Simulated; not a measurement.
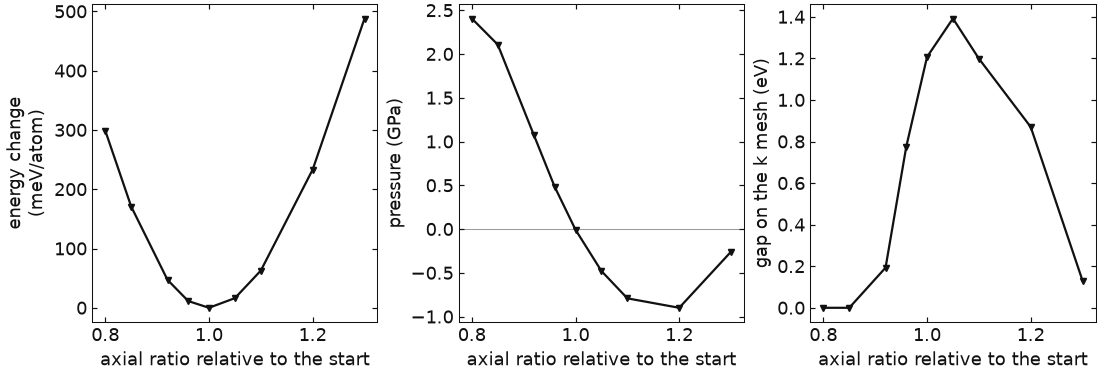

Caption: Energy change, pressure and gap on the k mesh against relative axial ratio for MoS₂, space group P-6m2 (No. 187).

The energy change is 299 meV/atom at relative axial ratio 0.80 and 488 meV/atom at 1.30; the lowest computed point is at relative axial ratio 1.00 (0 meV/atom). The pressure goes from 2.406 GPa at relative axial ratio 0.80 to −0.258 GPa at 1.30, not monotonically, with a low of −0.899 GPa at 1.20, and changes sign near 1.00. The gap on the k mesh is zero at relative axial ratio 0.80 and 0.85 and open elsewhere, at most 1.392 eV at 1.05.

How it was computed, with an electronic-structure code: deformation of a crystal at fixed volume, lengths along the axis scaled against those across it, fractional coordinates fixed, by plane-wave density functional theory with PAW datasets, free energies less that of the undisturbed cell, pressure positive in compression; scalar-relativistic. Level: PBE with D3(BJ), no spin polarisation.

wave cutoff 420 eV; k mesh 12×12×6; occupations Gaussian; smearing width 0.05 eV; k shift (0, 0, 0) (mesh steps); start relaxed; path axial; axis direction (0, 0, 1) (Cartesian unit vector).

The given structure:
```
CELL_PARAMETERS angstrom
3.14972 0.00000 0.00000
-1.57486 2.72774 0.00000
0.00000 0.00000 6.64754
ATOMIC_POSITIONS crystal
Mo 0.00000 0.00000 0.00000
S 0.33333 0.66667 0.23567
S 0.33333 0.66667 0.76433
```

Keep in mind: gap closes along the scan on a mesh chosen for the insulator; the atomic fractions, and in a volume scan the shape, are frozen while scaling, which makes layered, chain and framework solids too stiff.

Run times: 9 of the runs behind this (PBE+D3(BJ) single point; inputs of 3 atoms) took 1.7 to 2.6 s of wall time each (median 1.8 s), on one thread of AMD EPYC 9R45 (Zen 5). Launch command: `dft run input.yaml --threads 1 --pin off --max-ram 2560MiB --backend cpu --events-out ev --progress --plain --runs-dir out`. The hosts were shared, so the times are rough. The program was a development build.
